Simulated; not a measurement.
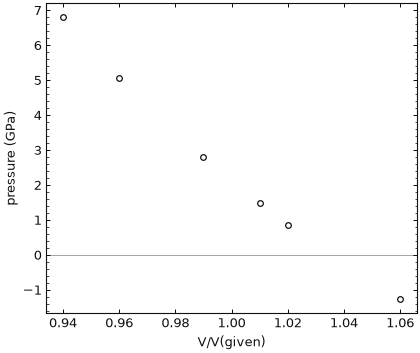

The plot gives the computed pressure against V/V(given) for ZnSe, space group F-43m (No. 216).

Cell as given: a = 4.008 Å, b = 4.008 Å, c = 4.008 Å, α = 60.00°, β = 60.00°, γ = 60.00°; 2 atoms.

How it was computed, with an electronic-structure code: periodic Kohn-Sham DFT of a crystal at fixed atoms, scaled to the stated factor times the given cell; pressure positive in compression. Level: PBE.

method all-electron PAW; relativity scalar; k mesh 8×8×8; occupations Fermi–Dirac; smearing width 0.03 eV; nucleus Gaussian.

V(given) is 22.76 Å³/atom.

The points at V/V(given) 0.98 and 1.04 are left out of the plot. What values does the calculation give there?

```csv
V/V(given),pressure (GPa)
0.98,3.515
1.04,-0.258
```

Timing: 8 timed runs behind this (inputs of 2 atoms) took 7.3 to 8.3 s of wall time each (median 8.1 s), on one thread of Intel Xeon Platinum 8375C (Ice Lake). The hosts were shared, and the program was a development build.
